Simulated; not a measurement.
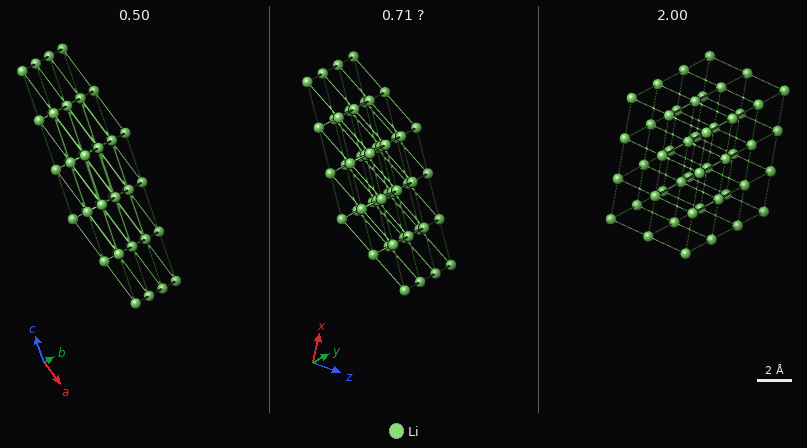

A scan of crystalline Li (Im-3m): the ratio of the cell's length along [111] to its lengths across, counted as 1 for the reference, is changed at fixed volume (a trigonal path), with the atoms kept at their fractional coordinates. x, y and z are the Cartesian axes of the input. The picture is a ball-and-stick view of the cell of the calculation, repeated 2 × 3 × 3 with one cell outlined, seen slightly off an axis.

Computed with an electronic-structure code, DFT LDA, scalar-relativistic, plane waves, PAW. Settings: plane-wave cutoff 420 eV; k-point mesh 22 × 22 × 22; occupations gaussian; smearing width 0.15 eV; no spin polarisation. Energies (free energies at the smearing named) are counted from the cell as listed in its source, which wasn't relaxed.

```json
{"axial ratio over its reference value": "0.50", "E − E(ref) (meV/atom)": "906"}
{"axial ratio over its reference value": "0.60", "E − E(ref) (meV/atom)": "426"}
{"axial ratio over its reference value": "0.71", "E − E(ref) (meV/atom)": "?"}
{"axial ratio over its reference value": "0.85", "E − E(ref) (meV/atom)": "30"}
{"axial ratio over its reference value": "0.93", "E − E(ref) (meV/atom)": "6"}
{"axial ratio over its reference value": "1.00", "E − E(ref) (meV/atom)": "0"}
{"axial ratio over its reference value": "1.08", "E − E(ref) (meV/atom)": "5"}
{"axial ratio over its reference value": "1.20", "E − E(ref) (meV/atom)": "23"}
{"axial ratio over its reference value": "1.41", "E − E(ref) (meV/atom)": "62"}
{"axial ratio over its reference value": "1.70", "E − E(ref) (meV/atom)": "102"}
{"axial ratio over its reference value": "2.00", "E − E(ref) (meV/atom)": "115"}
```

### Fill in the missing row.

A straight line between the two neighbours gives 252 meV/atom. A cubic through the four nearest rows (0.50, 0.60, 0.85, 0.93) gives, with Lagrange weights, (−0.2251)(906) + (0.7840)(426) + (0.7260)(30) + (−0.2849)(6) = 150 meV/atom. The calculation gives 162 meV/atom, so the cubic is 12 meV/atom too low and the straight line 90 meV/atom too high, as the curve bends upwards here.

The whole profile:

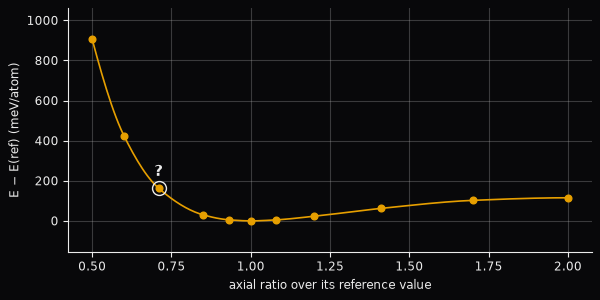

Time and hardware: 11 of the runs behind this (LDA single point) needed 4.4 to 16 s of wall time each (median 12 s), on one thread of Arm Neoverse N1. Launch command: `dft run input.yaml --threads 1 --pin off --max-ram 1228MiB --backend cpu --events-out ev --progress --plain --runs-dir out`. The hosts were shared with other jobs. The program was a development build.
